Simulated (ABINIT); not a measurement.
## Run report: CaMg2Bi2, positron calculation (part 2 of 2)

Continued. System: CaMg2Bi2 (P-3m1, 5 atoms in the cell). Method: Kohn-Sham DFT of a periodic cell, PBEsol, JTH PAW PBE v2.0, no spin polarisation (ABINIT 10.8.3); cutoff 598.65 eV, 5×5×3 k-mesh, fermi-dirac of 0.136 eV. The structure derives from an entry of the Crystallography Open Database.

Geometry of the input (Å; fractional positions):
```
4.7300  0.0000  0.0000
-2.3650  4.0963  0.0000
0.0000  0.0000  7.6800
Bi 0.6667  0.3333  0.7578
Bi 0.3333  0.6667  0.2422
Ca 0.0000  0.0000  0.0000
Mg 0.6667  0.3333  0.3701
Mg 0.3333  0.6667  0.6299
```

## Log, continued
```
 cartesian forces (eV/Angstrom) at end:
    1      0.00000000000000     0.00000000000000     0.15402519016145
    2      0.00000000000000     0.00000000000000    -0.15402519016145
    3      0.00000000000000     0.00000000000000     0.00000000000000
    4      0.00000000000000    -0.00000000000000     0.03067502643528
    5     -0.00000000000000     0.00000000000000    -0.03067502643528
 frms,max,avg= 5.7346568E-02 1.5402519E-01   0.000E+00  0.000E+00  0.000E+00 e/A
 length scales=  8.938404575544  8.938404575544 14.513096646972 bohr
              =  4.730000000000  4.730000000000  7.680000000000 angstroms
 Fermi (or HOMO) energy (hartree) =   0.19797   Average Vxc (hartree)=  -0.31504
 Eigenvalues (hartree) for nkpt=  12  k points:
 kpt#   1, nband= 36, wtk=  0.01333, kpt=  0.0000  0.0000  0.0000 (reduced coord)
  -2.60117   -2.60114   -1.38637   -1.38637   -1.38632   -1.38624   -1.38624   -1.38618
  -1.33332   -0.63890   -0.63890   -0.63874   -0.61769   -0.61769   -0.61709   -0.61690
  -0.61652   -0.61652   -0.61639   -0.61639   -0.61617   -0.61617   -0.22090   -0.19541
   0.02988    0.14499    0.14499    0.18535    0.18535    0.18917    0.20695    0.22254
   0.26681    0.27506    0.27506    0.29557
      occupation numbers for kpt#   1
   2.00000    2.00000    2.00000    2.00000    2.00000    2.00000    2.00000    2.00000
   2.00000    2.00000    2.00000    2.00000    2.00000    2.00000    2.00000    2.00000
   2.00000    2.00000    2.00000    2.00000    2.00000    2.00000    2.00000    2.00000
   2.00000    1.99995    1.99995    1.85193    1.85193    1.70664    0.28482    0.01456
   0.00000    0.00000    0.00000    0.00000
 prteigrs : prtvol=0 or 1, do not print more k-points.

--- !EnergyTerms
iteration_state     : {dtset: 1, }
comment             : Components of total free energy in Hartree
kinetic             :  2.68307117576763E+01
hartree             :  8.43598347578001E+01
xc                  : -1.20528639364550E+01
Ewald energy        : -1.75268854414925E+02
psp_core            :  5.69738768735140E+00
local_psp           : -2.62213506497320E+02
PAW spherical_terms :  2.42898337070480E+01
internal            : -3.08357456938824E+02
'-kT*entropy'       : -4.22727306300770E-04
total_energy        : -3.08357879666130E+02
total_energy_eV     : -8.39084536558680E+03
...

--- !EnergyTermsDC
iteration_state     : {dtset: 1, }
comment             : '"Double-counting" decomposition of free energy'
band_energy         : -4.54088454626950E+01
Ewald energy        : -1.75268854414925E+02
psp_core            :  5.69738768735140E+00
xc_dc               : -8.15783548876571E+01
PAW spherical_terms : -1.17987902425633E+01
internal            : -3.08357457320489E+02
'-kT*entropy'       : -4.22727306300770E-04
total_energy_dc     : -3.08357880047795E+02
total_energy_dc_eV  : -8.39084537597243E+03
...

--- !EnergyTermsWithPAWCore
iteration_state     : {dtset: 1, }
comment             : 'Components of total free energy, including PAW core contributions'
Total energy        : -4.41300457512446E+04
Total energy DC     : -4.41300457516263E+04
Total energy (eV)   : -1.20083971998993E+06
Total energy DC (eV): -1.20083972000031E+06
...

 Cartesian components of stress tensor (hartree/bohr^3)
  sigma(1 1)=  1.69599383E-07  sigma(3 2)=  0.00000000E+00
  sigma(2 2)=  1.69599179E-07  sigma(3 1)=  0.00000000E+00
  sigma(3 3)=  1.75686826E-05  sigma(2 1)=  0.00000000E+00

-Cartesian components of stress tensor (GPa)         [Pressure= -1.7562E-01 GPa]
- sigma(1 1)=  4.98978612E-03  sigma(3 2)=  0.00000000E+00
- sigma(2 2)=  4.98978012E-03  sigma(3 1)=  0.00000000E+00
- sigma(3 3)=  5.16888488E-01  sigma(2 1)=  0.00000000E+00

================================================================================
== DATASET  2 ==================================================================

--- !DatasetInfo
iteration_state: {dtset: 2, }
dimensions: {natom: 5, nkpt: 1, mband: 1, nsppol: 1, nspinor: 1, nspden: 1, mpw: 2464, }
cutoff_energies: {ecut:  22.0, pawecutdg:  44.0, }
electrons: {nelect:   1.00000000E+00, charge:   0.00000000E+00, occopt:   2.00000000E+00, tsmear:   1.00000000E-02, }
meta: {optdriver: 0, ionmov: 0, optcell: 0, iscf: 17, paral_kgb: 0, }
...

 mkfilename : getden/=0, take file _DEN from output of DATASET   1.

 Real(R)+Recip(G) space primitive vectors, cartesian coordinates (Bohr,Bohr^-1):
 R(1)=  8.9384046  0.0000000  0.0000000  G(1)=  0.1118768  0.0645921  0.0000000
 R(2)= -4.4692023  7.7408854  0.0000000  G(2)=  0.0000000  0.1291842  0.0000000
 R(3)=  0.0000000  0.0000000 14.5130966  G(3)=  0.0000000  0.0000000  0.0689033
 Unit cell volume ucvol=  1.0041781E+03 bohr^3
 Angles (23,13,12)=  9.00000000E+01  9.00000000E+01  1.20000000E+02 degrees

 Coarse grid specifications (used for wave-functions):

 getcut: wavevector=  0.0000  0.0000  0.0000  ngfft=  40  40  64
         ecut(hartree)=     22.000   => boxcut(ratio)=   2.08854

 Fine grid specifications (used for densities):

 getcut: wavevector=  0.0000  0.0000  0.0000  ngfft=  54  54  90
         ecut(hartree)=     44.000   => boxcut(ratio)=   2.02368

--- Pseudopotential description ------------------------------------------------
- pspini: atom type   1  psp file is ./Bi.GGA_PBE-JTH.xml
 Pseudopotential format is: paw10
 basis_size (lnmax)=  6 (lmn_size= 18), orbitals=   0   0   1   1   2   2
 Spheres core radius: rc_sph= 2.41230754
 Shapefunction is BESSEL type: shapef(r,l)=aa(1,l)*jl(q(1,l)*r)+aa(2,l)*jl(q(2,l)*r)
 Radius for shape functions =  2.20555141
 Compensation charge density is not taken into account in XC energy/potential

- pspini: atom type   2  psp file is ./Ca.GGA_PBE-JTH.xml
 Pseudopotential format is: paw10
 basis_size (lnmax)=  6 (lmn_size= 18), orbitals=   0   0   1   1   2   2
 Spheres core radius: rc_sph= 1.91415326
 Shapefunction is SIN type: shapef(r)=[sin(pi*r/rshp)/(pi*r/rshp)]**2
 Radius for shape functions =  1.70813664
 Compensation charge density is not taken into account in XC energy/potential

- pspini: atom type   3  psp file is ./Mg.GGA_PBE-JTH.xml
 Pseudopotential format is: paw10
 basis_size (lnmax)=  4 (lmn_size=  8), orbitals=   0   0   1   1
 Spheres core radius: rc_sph= 1.90157919
 Shapefunction is SIN type: shapef(r)=[sin(pi*r/rshp)/(pi*r/rshp)]**2
 Radius for shape functions =  1.70710089
 Compensation charge density is not taken into account in XC energy/potential

--------------------------------------------------------------------------------

================================================================================

--- !BeginCycle
iteration_state: {dtset: 2, }
solver: {iscf: 17, nstep: 80, nline: 4, wfoptalg: 10, }
tolerances: {toldfe: 1.00E-09, }
...

     iter   Etot(hartree)      deltaE(h)  residm     nres2
 ETOT  1  -307.57773494366    -3.076E+02 7.173E+00 5.449E-01
 ETOT  2  -307.96972493634    -3.920E-01 3.616E+00 6.521E-02
 ETOT  3  -308.10931149313    -1.396E-01 5.125E+00 5.273E-02
 ETOT  4  -308.21106754801    -1.018E-01 4.714E+00 1.257E-02
 ETOT  5  -308.44483515694    -2.338E-01 2.647E+00 6.901E-02
 ETOT  6  -308.52028983620    -7.545E-02 4.179E+00 8.199E-02
 ETOT  7  -308.60757289268    -8.728E-02 1.852E+00 2.016E-01
 ETOT  8  -308.65978047377    -5.221E-02 6.116E+00 2.195E-01
 ETOT  9  -308.69823922379    -3.846E-02 1.148E+00 4.104E-01
 ETOT 10  -308.71828652433    -2.005E-02 4.382E-01 4.961E-01
 ETOT 11  -308.73506700915    -1.678E-02 5.245E-01 6.531E-01
 ETOT 12  -308.74774404977    -1.268E-02 4.455E-01 6.504E-01
 ETOT 13  -308.75686541980    -9.121E-03 3.462E-01 7.639E-01
 ETOT 14  -308.76346648299    -6.601E-03 3.066E-01 6.929E-01
 ETOT 15  -308.76829559298    -4.829E-03 1.496E-01 3.792E-01
 ETOT 16  -308.77129747509    -3.002E-03 1.258E-01 2.425E-01
 ETOT 17  -308.77257479424    -1.277E-03 4.118E-02 7.356E-02
 ETOT 18  -308.77427421551    -1.699E-03 3.390E-02 4.141E-02
 ETOT 19  -308.77477924973    -5.050E-04 1.961E-02 1.445E-02
 ETOT 20  -308.77468266106     9.659E-05 1.020E-02 1.825E-03
 ETOT 21  -308.77519566789    -5.130E-04 1.940E-03 5.286E-04
 ETOT 22  -308.77535534569    -1.597E-04 4.388E-03 3.031E-04
 ETOT 23  -308.77542856422    -7.322E-05 6.710E-04 4.935E-04
 ETOT 24  -308.77548471356    -5.615E-05 2.194E-03 9.234E-04
 ETOT 25  -308.77552308096    -3.837E-05 3.434E-04 1.052E-03
 ETOT 26  -308.77555013300    -2.705E-05 1.124E-03 1.067E-03
 ETOT 27  -308.77557082805    -2.070E-05 1.873E-04 5.883E-04
 ETOT 28  -308.77558387742    -1.305E-05 5.688E-04 9.183E-05
 ETOT 29  -308.77559591015    -1.203E-05 1.085E-04 1.163E-04
 ETOT 30  -308.77560298881    -7.079E-06 2.898E-04 9.011E-06
 ETOT 31  -308.77560839032    -5.402E-06 6.261E-05 2.083E-05
 ETOT 32  -308.77561233648    -3.946E-06 1.488E-04 6.297E-07
 ETOT 33  -308.77561514481    -2.808E-06 3.511E-05 1.290E-06
 ETOT 34  -308.77561713515    -1.990E-06 7.675E-05 2.787E-07
 ETOT 35  -308.77561857337    -1.438E-06 1.858E-05 4.312E-06
 ETOT 36  -308.77561961286    -1.039E-06 3.989E-05 6.871E-06
 ETOT 37  -308.77562036481    -7.520E-07 9.532E-06 2.571E-05
 ETOT 38  -308.77562090958    -5.448E-07 2.084E-05 1.383E-05
 ETOT 39  -308.77562130398    -3.944E-07 4.859E-06 1.997E-05
 ETOT 40  -308.77562158978    -2.858E-07 1.093E-05 2.317E-05
 ETOT 41  -308.77562179699    -2.072E-07 2.491E-06 4.529E-05
 ETOT 42  -308.77562194744    -1.505E-07 5.750E-06 3.930E-05
 ETOT 43  -308.77562205663    -1.092E-07 1.289E-06 4.334E-05
 ETOT 44  -308.77562213603    -7.940E-08 3.032E-06 4.185E-05
 ETOT 45  -308.77562219323    -5.720E-08 6.716E-07 6.137E-05
 ETOT 46  -308.77562223494    -4.171E-08 1.603E-06 6.397E-05
 ETOT 47  -308.77562226531    -3.037E-08 3.521E-07 4.224E-05
 ETOT 48  -308.77562228716    -2.184E-08 8.479E-07 2.688E-05
 ETOT 49  -308.77562230322    -1.606E-08 1.855E-07 4.652E-07
 ETOT 50  -308.77562231469    -1.147E-08 4.491E-07 2.448E-08
 ETOT 51  -308.77562232334    -8.646E-09 9.798E-08 2.243E-08
 ETOT 52  -308.77562232948    -6.142E-09 2.381E-07 4.132E-09
 ETOT 53  -308.77562233403    -4.546E-09 5.187E-08 3.043E-08
 ETOT 54  -308.77562233730    -3.274E-09 1.263E-07 9.409E-09
 ETOT 55  -308.77562233969    -2.390E-09 2.752E-08 2.907E-08
 ETOT 56  -308.77562234146    -1.765E-09 6.711E-08 7.757E-08
 ETOT 57  -308.77562234272    -1.268E-09 1.462E-08 1.121E-07
 ETOT 58  -308.77562234365    -9.283E-10 3.566E-08 1.095E-07
 ETOT 59  -308.77562234433    -6.748E-10 7.769E-09 1.310E-07

 At SCF step   59, etot is converged :
  for the second time, diff in etot=  6.748E-10 < toldfe=  1.000E-09

--- !ResultsGS
iteration_state: {dtset: 2, }
comment   : Summary of ground state results
lattice_vectors:
- [  8.9384046,   0.0000000,   0.0000000, ]
- [ -4.4692023,   7.7408854,   0.0000000, ]
- [  0.0000000,   0.0000000,  14.5130966, ]
lattice_lengths: [   8.93840,    8.93840,   14.51310, ]
lattice_angles: [ 90.000,  90.000, 120.000, ] # degrees, (23, 13, 12)
lattice_volume:   1.0041781E+03
convergence: {deltae: -6.748E-10, res2:  1.310E-07, residm:  7.769E-09, diffor:  0.000E+00, }
etotal    :  -3.08775622E+02
entropy   :   0.00000000E+00
fermie    :  -4.17742694E-01
cartesian_stress_tensor: null
pressure_GPa: null
xred      :
- [  6.6667E-01,   3.3333E-01,   7.5780E-01, Bi]
- [  3.3333E-01,   6.6667E-01,   2.4220E-01, Bi]
- [  0.0000E+00,   0.0000E+00,   0.0000E+00, Ca]
- [  6.6667E-01,   3.3333E-01,   3.7010E-01, Mg]
- [  3.3333E-01,   6.6667E-01,   6.2990E-01, Mg]
cartesian_forces: null
force_length_stats: {min: null, max: null, mean: null, }
...

 Integrated electronic density in atomic spheres:
 ------------------------------------------------
 Atom  Sphere_radius  Integrated_density
    1        2.41231          0.00978568
    2        2.41231          0.00978568
    3        1.91415          0.00361725
    4        1.90158          0.00863537
    5        1.90158          0.00863537

--------------------------------------------------------------------------------
 Results for electron-positron annihilation:

2 computations of positron lifetime have been performed (with different enhancement factors).

########## Lifetime computation 1

 # Zero-positron density limit of Arponen and Pajanne provided by Boronski & Nieminen
   + GGA corrections
   Ref.: Boronski and R.M. Nieminen, Phys. Rev. B 34, 3820 (1986)
         B. Barbiellini, M.J. Puska, T. Torsti and R.M.Nieminen, Phys. Rev. B 51, 7341 (1995)
 # Enhancement factor of Boronski & Nieminen
   Ref.: Boronski and R.M. Nieminen, Phys. Rev. B 34, 3820 (1986)

 Positron lifetime                         (ps)   =  3.08474085E+02
 Positron lifetime with IPM for core elec. (ps)   =  3.09132094E+02
 Annihilation rate                         (ns-1) =  3.24176340E+00
 Annihilation rate with IPM for core elec. (ns-1) =  3.23486309E+00

 Annihilation rate core/valence decomposition:
   Core    contribution to ann.rate          (ns-1) =  1.02123128E-01
   Valence contribution to ann.rate          (ns-1) =  3.13964028E+00
   Core    contribution to ann.rate with IPM (ns-1) =  9.33523157E-02
   Valence contribution to ann.rate with IPM (ns-1) =  3.14151077E+00

 Annihilation rate PAW decomposition:
   Plane-wave contribution to ann.rate          (ns-1) =  3.14206964E+00
   Plane-wave valence contribution to ann.rate  (ns-1) =  3.11671917E+00
   On-site core contribution to ann.rate        (ns-1) =  7.67726627E-02
   On-site valence contribution to ann.rate     (ns-1) =  2.29211023E-02
   Plane-wave contribution to ann.rate with IPM (ns-1) =  3.12648790E+00
   Plane-wave core contrb. to ann.rate with IPM (ns-1) =  9.02022873E-03

########## Lifetime computation 2

 # Zero-positron density limit of Arponen and Pajanne provided by Boronski & Nieminen
   + GGA corrections
   Ref.: Boronski and R.M. Nieminen, Phys. Rev. B 34, 3820 (1986)
         B. Barbiellini, M.J. Puska, T. Torsti and R.M.Nieminen, Phys. Rev. B 51, 7341 (1995)
 # Enhancement factor of Boronski & Nieminen IN THE RPA LIMIT
   Ref.: Boronski and R.M. Nieminen, Phys. Rev. B 34, 3820 (1986)

 Positron lifetime                         (ps)   =  2.72667359E+02
 Positron lifetime with IPM for core elec. (ps)   =  2.71966657E+02
 Annihilation rate                         (ns-1) =  3.66747235E+00
 Annihilation rate with IPM for core elec. (ns-1) =  3.67692133E+00

 Annihilation rate core/valence decomposition:
   Core    contribution to ann.rate          (ns-1) =  7.67368944E-02
   Valence contribution to ann.rate          (ns-1) =  3.59073545E+00
   Core    contribution to ann.rate with IPM (ns-1) =  8.43320870E-02
   Valence contribution to ann.rate with IPM (ns-1) =  3.59258924E+00

 Annihilation rate PAW decomposition:
   Plane-wave contribution to ann.rate          (ns-1) =  3.56786970E+00
   Plane-wave valence contribution to ann.rate  (ns-1) =  3.56786970E+00
   On-site core contribution to ann.rate        (ns-1) =  7.67368944E-02
   On-site valence contribution to ann.rate     (ns-1) =  2.28657484E-02
   Plane-wave contribution to ann.rate with IPM (ns-1) =  3.56870389E+00
   Plane-wave core contrb. to ann.rate with IPM (ns-1) =  0.00000000E+00

      (*) IPM=Independent particle Model

================================================================================

 ----iterations are completed or convergence reached----

 Mean square residual over all n,k,spin=   77.687E-10; max=  77.687E-10
 reduced coordinates (array xred) for    5 atoms
       0.666666666667      0.333333333333      0.757800000000
       0.333333333333      0.666666666667      0.242200000000
       0.000000000000      0.000000000000      0.000000000000
       0.666666666667      0.333333333333      0.370100000000
       0.333333333333      0.666666666667      0.629900000000
 rms dE/dt=  0.0000E+00; max dE/dt=  0.0000E+00; dE/dt below (all hartree)
    1       0.000000000000      0.000000000000      0.000000000000
    2       0.000000000000      0.000000000000      0.000000000000
    3       0.000000000000      0.000000000000      0.000000000000
    4       0.000000000000      0.000000000000      0.000000000000
    5       0.000000000000      0.000000000000      0.000000000000

 cartesian coordinates (angstrom) at end:
    1      2.36500000000000     1.36543338665800     5.81990400000000
    2      0.00000000000000     2.73086677331600     1.86009600000000
    3      0.00000000000000     0.00000000000000     0.00000000000000
    4      2.36500000000000     1.36543338665800     2.84236800000000
    5      0.00000000000000     2.73086677331600     4.83763200000000
 length scales=  8.938404575544  8.938404575544 14.513096646972 bohr
              =  4.730000000000  4.730000000000  7.680000000000 angstroms
 Fermi (or HOMO) energy (hartree) =  -0.41774   Average Vxc (hartree)=  -0.27961
 Eigenvalues (hartree) for nkpt=   1  k points:
 kpt#   1, nband=  1, wtk=  1.00000, kpt=  0.0000  0.0000  0.0000 (reduced coord)
  -0.41774

--- !EnergyTerms
iteration_state     : {dtset: 2, }
comment             : Components of total free energy in Hartree
kinetic             :  7.50184610967110E-02
local_psp           : -8.65000159655948E-01
PAW spherical_terms : -8.31080800933079E-03
positronic          : -7.98292506568550E-01
electronic          : -3.08357880047795E+02
electron_positron_interaction:  3.80547226745313E-01
total_energy        : -3.08775625327618E+02
total_energy_eV     : -8.40221280413414E+03
...

--- !EnergyTermsDC
iteration_state     : {dtset: 2, }
comment             : '"Double-counting" decomposition of free energy'
band_energy         : -4.17742694439452E-01
PAW spherical_terms :  0.00000000000000E+00
electron_positron_dc: -3.80546828838614E-01
positronic          : -7.98289523278078E-01
electronic          : -3.08357880047795E+02
electron_positron_interaction:  3.80547226745313E-01
total_energy_dc     : -3.08775622344328E+02
total_energy_dc_eV  : -8.40221272295467E+03
...

== END DATASET(S) ==============================================================
================================================================================

 -outvars: echo values of variables after computation  --------
            acell      8.9384045755E+00  8.9384045755E+00  1.4513096647E+01 Bohr
           etotal1    -3.0835788005E+02
           etotal2    -3.0877562234E+02
            fcart1     9.6398240215E-29  5.5655549936E-29  2.9953130556E-03
                       9.6398240215E-29  5.5655549936E-29 -2.9953130556E-03
                       9.6398240215E-29  5.5655549936E-29  1.5178830415E-19
                       9.6398240215E-29 -2.2262219975E-28  5.9653428810E-04
                      -3.8559296086E-28  5.5655549936E-29 -5.9653428810E-04
            fcart2     9.9999999999E+99  9.9999999999E+99  9.9999999999E+99
                       9.9999999999E+99  9.9999999999E+99  9.9999999999E+99
                       9.9999999999E+99  9.9999999999E+99  9.9999999999E+99
                       9.9999999999E+99  9.9999999999E+99  9.9999999999E+99
                       9.9999999999E+99  9.9999999999E+99  9.9999999999E+99
            rprim      1.0000000000E+00  0.0000000000E+00  0.0000000000E+00
                      -5.0000000000E-01  8.6602540380E-01  0.0000000000E+00
                       0.0000000000E+00  0.0000000000E+00  1.0000000000E+00
           strten1     1.6959938295E-07  1.6959917905E-07  1.7568682597E-05
                       0.0000000000E+00  0.0000000000E+00  0.0000000000E+00
           strten2     9.9999999999E+99  9.9999999999E+99  9.9999999999E+99
                       9.9999999999E+99  9.9999999999E+99  9.9999999999E+99
           xangst      2.3650000000E+00  1.3654333867E+00  5.8199040000E+00
                       6.9145344426E-17  2.7308667733E+00  1.8600960000E+00
                       0.0000000000E+00  0.0000000000E+00  0.0000000000E+00
                       2.3650000000E+00  1.3654333867E+00  2.8423680000E+00
                       6.9145344426E-17  2.7308667733E+00  4.8376320000E+00
             xred      6.6666666667E-01  3.3333333333E-01  7.5780000000E-01
                       3.3333333333E-01  6.6666666667E-01  2.4220000000E-01
                       0.0000000000E+00  0.0000000000E+00  0.0000000000E+00
                       6.6666666667E-01  3.3333333333E-01  3.7010000000E-01
                       3.3333333333E-01  6.6666666667E-01  6.2990000000E-01
 Calculation completed.
```

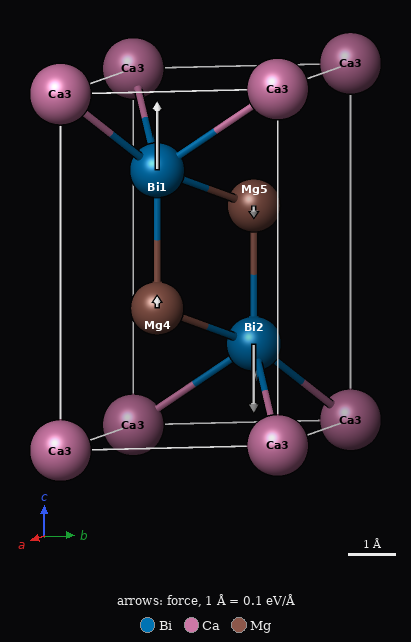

Fig. 1: Forces on the atoms as white arrows (ball-and-stick view of the cell of the calculation, seen slightly off an axis; atoms are numbered from 1 in the order of the input). The largest act on Bi1, Bi2 (0.15 eV/Å). The geometry is not a stationary point of this energy.

The ABINIT run behind this (5 atoms in its input) took 3.5 min on one thread of Intel Xeon at 2.7 GHz. The command was `abinit run.abi > log 2>&1`. The host was shared with other jobs, which can slow a run.
